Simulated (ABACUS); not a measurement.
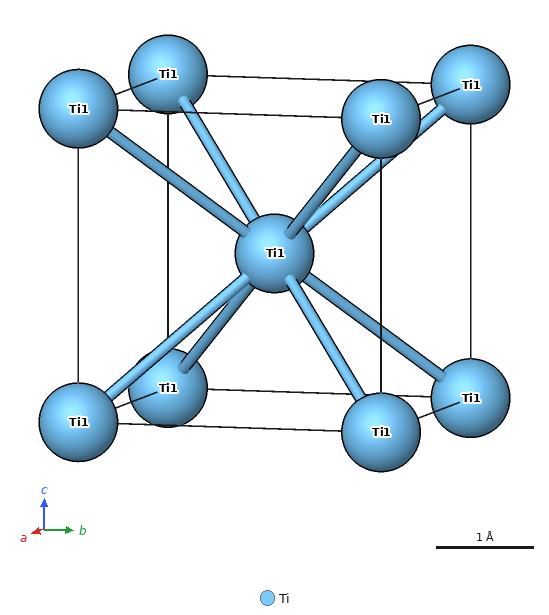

The starting structure (ball-and-stick view of the cell 2 times as large as that of the calculation, set on its symmetry axes, seen slightly off an axis; atoms are numbered from 1 in the order of the input). Near neighbours in the crystal (not all of them lie inside the picture): Ti has 8 Ti at 2.84 Å.

## Geometry relaxation of Ti (part 1 of 3)

The run: geometry relaxation of Ti (1 atom in the cell). Method and program: Kohn-Sham DFT of a periodic cell, LDA-PW92, GBRV ultrasoft 1.5 LDA, no spin polarisation (ABACUS 3.10.1).

The structure derives from an entry of the Crystallography Open Database.

What the program printed:
```
ABACUS v3.10.1

               Atomic-orbital Based Ab-initio Computation at UStc

 ------------------------------------------------------------------------------------

 READING GENERAL INFORMATION
                           global_out_dir = OUT.Ti/
                           global_in_card = INPUT
                               pseudo_dir = ./
                              orbital_dir =
                                    DSIZE = 4
                                    GSIZE = 1

 READING UNITCELL INFORMATION
                                    ntype = 1
                  lattice constant (Bohr) = 1.88973
              lattice constant (Angstrom) = 1

 READING ATOM TYPE 1
                               atom label = Ti
                      L=0, number of zeta = 1
                      L=1, number of zeta = 1
                      L=2, number of zeta = 1
             number of atom for this type = 1

                        TOTAL ATOM NUMBER = 1
DIRECT COORDINATES
    atom                   x                   y                   z     mag                  vx                  vy                  vz
taud_Ti1            0.0000000000        0.0000000000        0.0000000000  0.0000        0.0000000000        0.0000000000        0.0000000000

                          Volume (Bohr^3) = 119.284
                             Volume (A^3) = 17.676

 Lattice vectors: (Cartesian coordinate: in unit of a_0)
               -1.641              +1.641              +1.641
               +1.641              -1.641              +1.641
               +1.641              +1.641              -1.641
 Reciprocal vectors: (Cartesian coordinate: in unit of 2 pi/a_0)
                   +0           +0.304692           +0.304692
            +0.304692                  +0           +0.304692
            +0.304692           +0.304692                  +0
 The esolver type has been set to : ksdft_pw

                PAO radial cut off (Bohr) = 10

 Read in pseudopotential file is ti_lda_v1.4.uspp.F.UPF
                     pseudopotential type = US
          exchange-correlation functional = PZ
                 nonlocal core correction = 1
                        valence electrons = 12
                                     lmax = 2
                           number of zeta = 4
                     number of projectors = 6
                           L of projector = 0
                           L of projector = 0
                           L of projector = 1
                           L of projector = 1
                           L of projector = 2
                           L of projector = 2
 XC functional updated to : LDA_X+LDA_C_PW
          exchange-correlation functional = LDA_X+LDA_C_PW
     initial pseudo atomic orbital number = 10

 SETUP THE ELECTRONS NUMBER
            electron number of element Ti = 12
      total electron number of element Ti = 12
            AUTOSET number of electrons:  = 12
                           occupied bands = 6
                                   NBANDS = 10
                                   NLOCAL = 9

%%%%%%%%%%%%%%%%%%%%%%%%%%%%%%%%%%%%%%%%%%%%%%%%%%%%%%%%%%%%%%%%%%%%%%%%%%%%%%%%%%%%%%%%%%%%%%%%%%%%%%%%%%
 Warning: the number of valence electrons in pseudopotential > 4 for Ti: [Ar] 3d2 4s2
 Pseudopotentials with additional electrons can yield (more) accurate outcomes, but may be less efficient.
 If you're confident that your chosen pseudopotential is appropriate, you can safely ignore this warning.
%%%%%%%%%%%%%%%%%%%%%%%%%%%%%%%%%%%%%%%%%%%%%%%%%%%%%%%%%%%%%%%%%%%%%%%%%%%%%%%%%%%%%%%%%%%%%%%%%%%%%%%%%%

 SETUP THE PLANE WAVE BASIS
 energy cutoff for charge/potential (unit:Ry) = 160
            fft grid for charge/potential = [ 24, 24, 24 ]
                        fft grid division = [ 1, 1, 1 ]
        big fft grid for charge/potential = [ 32, 32, 32 ]
                                     nbxx = 32768
                                     nrxx = 13824

 SETUP PLANE WAVES FOR CHARGE/POTENTIAL
                    number of plane waves = 4093
                         number of sticks = 345

 PARALLEL PW FOR CHARGE/POTENTIAL
     PROC   COLUMNS(POT)             PW
        1            345           4093
 --------------- sum -------------------
        1            345           4093
                            number of |g| = 73
                                  max |g| = 14.297
                                  min |g| = 0

 energy cutoff for dense charge/potential (unit:Ry) = 320
      fft grid for dense charge/potential = [ 32, 32, 32 ]
                                     nrxx = 32768

 SETUP PLANE WAVES FOR dense CHARGE/POTENTIAL
                    number of plane waves = 11489
                         number of sticks = 693

 PARALLEL PW FOR dense CHARGE/POTENTIAL
     PROC   COLUMNS(POT)             PW
        1            693          11489
 --------------- sum -------------------
        1            693          11489
                            number of |g| = 145
                                  max |g| = 28.7796
                                  min |g| = 0

----------- Double Check Mixing Parameters Begin ------------
mixing_type: broyden
mixing_beta: 0.7
mixing_gg0: 1
mixing_gg0_min: 0.1
mixing_ndim: 8
----------- Double Check Mixing Parameters End ------------

 LATTICE VECTORS: (CARTESIAN COORDINATE: IN UNIT OF A0)
               -1.641              +1.641              +1.641
               +1.641              -1.641              +1.641
               +1.641              +1.641              -1.641
                       right hand lattice = 1
                                   NORM_A = 2.8423
                                   NORM_B = 2.8423
                                   NORM_C = 2.8423
                           ALPHA (DEGREE) = 109.471
                           BETA  (DEGREE) = 109.471
                           GAMMA (DEGREE) = 109.471

 The lattice vectors have been changed (STRU_SIMPLE.cif)

(for optimal symmetric configuration:)
                             BRAVAIS TYPE = 2
                     BRAVAIS LATTICE NAME = 02. Cubic I (body-centered)
                                    ibrav = 2
                                    IBRAV = 2
                                  BRAVAIS = BODY CENTERED CUBIC
                       LATTICE CONSTANT A = 3.282
Original cell was already a primitive cell.
                        ROTATION MATRICES = 48
              PURE POINT GROUP OPERATIONS = 48
                   SPACE GROUP OPERATIONS = 48
                              POINT GROUP = O_h
               POINT GROUP IN SPACE GROUP = O_h

 SETUP K-POINTS
                                    nspin = 1
                   Input type of k points = Monkhorst-Pack(Gamma)
                                   nkstot = 729
                       right hand lattice = 1
(for reciprocal lattice: )
                             BRAVAIS TYPE = 3
                     BRAVAIS LATTICE NAME = 03. Cubic F (face-centered)
                                    ibrav = 3
                       right hand lattice = 1
(for k-lattice: )
                             BRAVAIS TYPE = 3
                     BRAVAIS LATTICE NAME = 03. Cubic F (face-centered)
                                    ibrav = 3
                       right hand lattice = 1
                        ROTATION MATRICES = 48
                               nkstot_ibz = 35
K-POINTS REDUCTION ACCORDING TO SYMMETRY
     IBZ    DIRECT_X    DIRECT_Y    DIRECT_Z  WEIGHT  ibz2bz
       1  0.00000000  0.00000000  0.00000000  0.0014       0
       2 -0.11111111  0.11111111  0.00000000  0.0165       1
       3 -0.22222222  0.22222222  0.00000000  0.0165       2
       4 -0.33333333  0.33333333  0.00000000  0.0165       3
       5 -0.44444444  0.44444444  0.00000000  0.0165       4
       6 -0.22222222  0.11111111  0.11111111  0.0329      10
       7 -0.11111111 -0.22222222  0.33333333  0.0658      11
       8 -0.44444444  0.33333333  0.11111111  0.0658      12
       9  0.44444444  0.44444444  0.11111111  0.0329      13
      10 -0.22222222 -0.22222222  0.44444444  0.0329      20
      11  0.44444444  0.33333333  0.22222222  0.0658      21
      12  0.33333333  0.33333333  0.33333333  0.0110      30
      13 -0.11111111 -0.11111111  0.33333333  0.0110      91
      14 -0.11111111 -0.22222222  0.44444444  0.0329      92
      15  0.44444444  0.33333333  0.11111111  0.0329      93
      16 -0.11111111  0.11111111  0.11111111  0.0082      98
      17  0.44444444  0.22222222  0.22222222  0.0329     101
      18  0.33333333  0.33333333  0.22222222  0.0329     102
      19 -0.22222222  0.22222222  0.11111111  0.0329     106
      20 -0.33333333  0.33333333  0.11111111  0.0329     114
      21 -0.33333333  0.22222222  0.22222222  0.0329     115
      22 -0.44444444  0.44444444  0.11111111  0.0329     122
      23 -0.44444444  0.33333333  0.22222222  0.0658     123
      24  0.44444444  0.44444444  0.22222222  0.0329     131
      25  0.44444444  0.33333333  0.33333333  0.0329     132
      26  0.22222222  0.22222222  0.33333333  0.0110     182
      27 -0.22222222  0.22222222  0.22222222  0.0082     187
      28 -0.33333333  0.33333333  0.22222222  0.0329     195
      29 -0.44444444  0.44444444  0.22222222  0.0329     203
      30 -0.44444444  0.33333333  0.33333333  0.0329     204
[... 5 further k points ...]

                               nkstot now = 35
[... K-POINTS DIRECT COORDINATES: 35 rows ...]

           k-point number in this process = 9
       minimum distributed K point number = 8
[... stars of the k points ...]

[... K-POINTS CARTESIAN COORDINATES: 9 rows ...]

[... K-POINTS DIRECT COORDINATES: 9 rows ...]

 SETUP PLANE WAVES FOR WAVE FUNCTIONS
     energy cutoff for wavefunc (unit:Ry) = 40
              fft grid for wave functions = [ 24, 24, 24 ]
                    number of plane waves = 887
                         number of sticks = 129

 PARALLEL PW FOR WAVE FUNCTIONS
     PROC   COLUMNS(POT)             PW
        1            129            887
 --------------- sum -------------------
        1            129            887

 SETUP NONLOCAL PSEUDOPOTENTIALS IN PLANE WAVE BASIS
 Ti non-local projectors:
 projector 1 L=0
 projector 2 L=0
 projector 3 L=1
 projector 4 L=1
 projector 5 L=2
 projector 6 L=2
      TOTAL NUMBER OF NONLOCAL PROJECTORS = 18

 Init Non-Local PseudoPotential table :
 Init Non-Local-Pseudopotential done.

                                     npwx = 531

 Make real space PAO into reciprocal space.
       max mesh points in Pseudopotential = 673
     dq(describe PAO in reciprocal space) = 0.01
                                    max q = 1272

 number of pseudo atomic orbitals for Ti is 4
WARNING: norm of atomic wavefunction # 3 of atomic type Ti is 0.999991, renormalized

 -------------------------------------------
 STEP OF RELAXATION : 1
 -------------------------------------------
                                 init_chg = atomic

 PW ALGORITHM --------------- ION=   1  ELEC=   1--------------------------------

 Density error is 0.701081891458
                          Error Threshold = 0.01
----------------------------------------------------------
     Energy           Rydberg                 eV
----------------------------------------------------------
 E_KohnSham     -118.9694195998      -1618.6619943105
 E_Harris       -126.1731024938      -1716.6731282532
 E_Fermi        1.0508673443         14.2977837252
----------------------------------------------------------

 PW ALGORITHM --------------- ION=   1  ELEC=   2--------------------------------

 Density error is 0.278393445751
                          Error Threshold = 0.00584234909548
----------------------------------------------------------
     Energy           Rydberg                 eV
----------------------------------------------------------
 E_KohnSham     -119.1689827789      -1621.3771906569
 E_Harris       -115.1208269256      -1566.2992046595
 E_Fermi        0.8263122690         11.2425551861
----------------------------------------------------------

 PW ALGORITHM --------------- ION=   1  ELEC=   3--------------------------------

 Density error is 0.00226875551797
                          Error Threshold = 0.00231994538126
----------------------------------------------------------
     Energy           Rydberg                 eV
----------------------------------------------------------
 E_KohnSham     -119.2345801498      -1622.2696886745
 E_Harris       -119.6111949806      -1627.3937963256
 E_Fermi        0.9330023604         12.6941483488
----------------------------------------------------------

 PW ALGORITHM --------------- ION=   1  ELEC=   4--------------------------------

 Density error is 0.000113466032999
                          Error Threshold = 1.89062959831e-05
----------------------------------------------------------
     Energy           Rydberg                 eV
----------------------------------------------------------
 E_KohnSham     -119.2353129277      -1622.2796586300
 E_Harris       -119.1505952888      -1621.1270160202
 E_Fermi        0.9229620557         12.5575429956
----------------------------------------------------------

 PW ALGORITHM --------------- ION=   1  ELEC=   5--------------------------------
```

The command was `OMP_NUM_THREADS=1 mpirun -np 4 abacus > log`.
